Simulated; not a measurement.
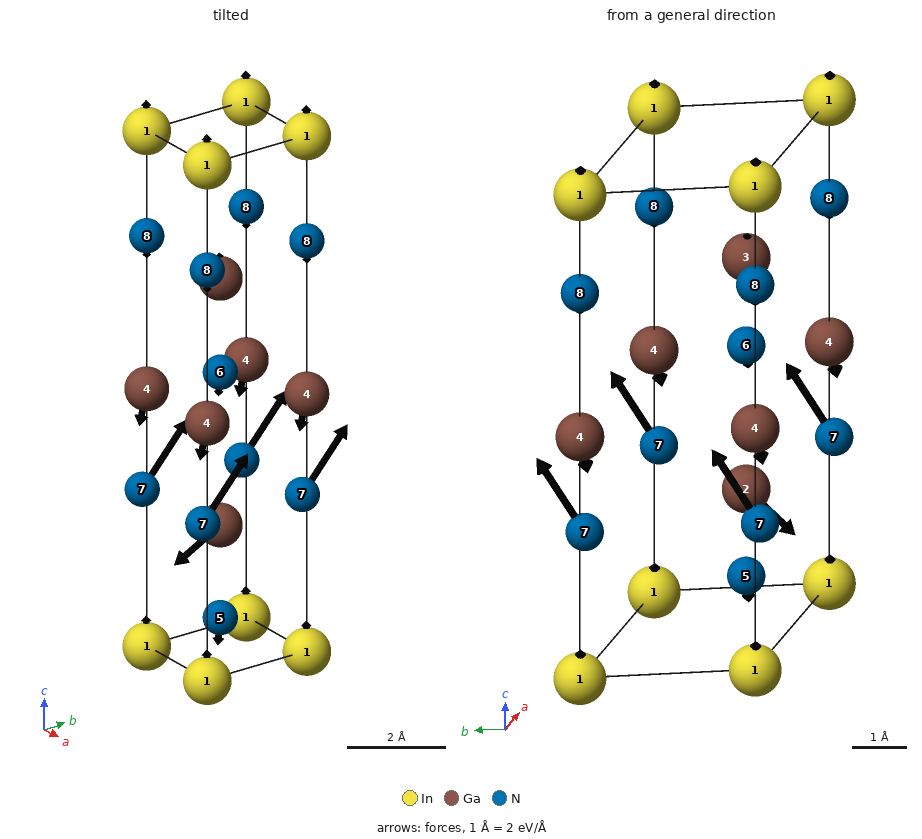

Crystal structure, spheres-only style, seen slightly off an axis and from a general direction. One simulation cell is framed, with atoms on its boundary repeated. The arrows are the computed forces on the atoms.

System: InGa$_{3}$N$_{4}$. Method used: DFT r2SCAN, scalar-relativistic, plane waves, PAW. It ran with a basis cut at 500 eV, k-point mesh 12×12×4, Gaussian smearing of 0.05 eV, no spin polarisation.

Question: Could this be the end point of a relaxation?

Answer: No. The atoms still feel forces of up to about 2.7 eV/Å, far above a usual threshold of 0.01 to 0.03 eV/Å.

Question: Which atom feels the largest force?

Answer: N7, about 2.7 eV/Å.

The starting point was a structure listed in the Materials Project. The cell was then strained or its atoms displaced on purpose. It went into a calculation with the program.

The r2SCAN single point behind this (8 atoms in its input) took 27 s on 2 threads of AMD EPYC 9R45 (Zen 5), with a peak memory of 1.1 GiB. The host was shared, and the program was a development build.
